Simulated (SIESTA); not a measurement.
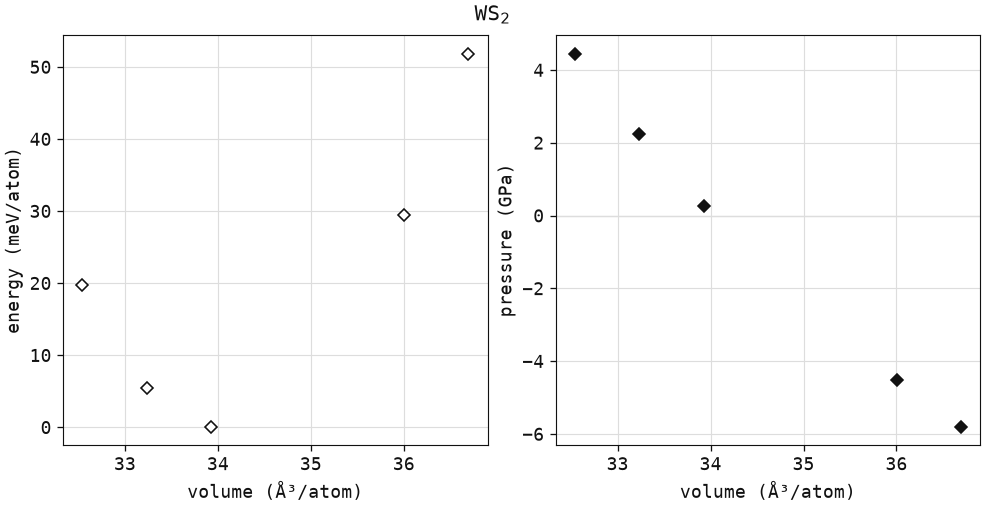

Plotted: energy and pressure against volume for WS₂, space group P-3m1 (No. 164).

Structure:
```xyz
6
Lattice="3.1832 0.0000 0.0000 -1.5916 2.7567 0.0000 0.0000 0.0000 23.6688" Properties=species:S:1:pos:R:3 pbc="T T T"
W     1.5916    0.9189    8.5842
W     0.0000    1.8378   15.0845
S     1.5916    0.9189   16.6435
S     0.0000    1.8378   10.1434
S     1.5916    0.9189   13.5253
S     0.0000    1.8378    7.0253
```

Method: DFT in numerical atomic orbitals with pseudopotentials, no spin polarisation; energies at scaled volumes of the given cell, shape and fractions fixed, counted from the fit's minimum, third-order Birch-Murnaghan fit (SIESTA 5.4.2). Level: LDA.

```csv
setting,value
k mesh,8×8×2
occupations,Fermi–Dirac
smearing width,0.05 eV
potentials,"PseudoDojo 0.4 standard, converted to PSML, two zetas on semicore shells"
program settings,"basis DZP, mesh cutoff 800 Ry"
```

The points at volume 34.62 Å³/atom and 35.31 Å³/atom are left out of the plot. What values does the calculation give there?

```
volume (Å³/atom)  energy (meV/atom)  pressure (GPa)
           34.62               2.85           -1.51
           35.31              12.90           -3.10
```

Limits of the calculation: mulliken charges mean little with such far-reaching orbitals; short basis over semicore shells; the atomic fractions, and in a volume scan the shape, are frozen while scaling, which makes layered, chain and framework solids too stiff.

Run time: the LDA equation of state behind this (6 atoms in its input) took 9.2 min of wall time on one thread of Arm Neoverse V1. The host was shared with other jobs, which can slow a run.
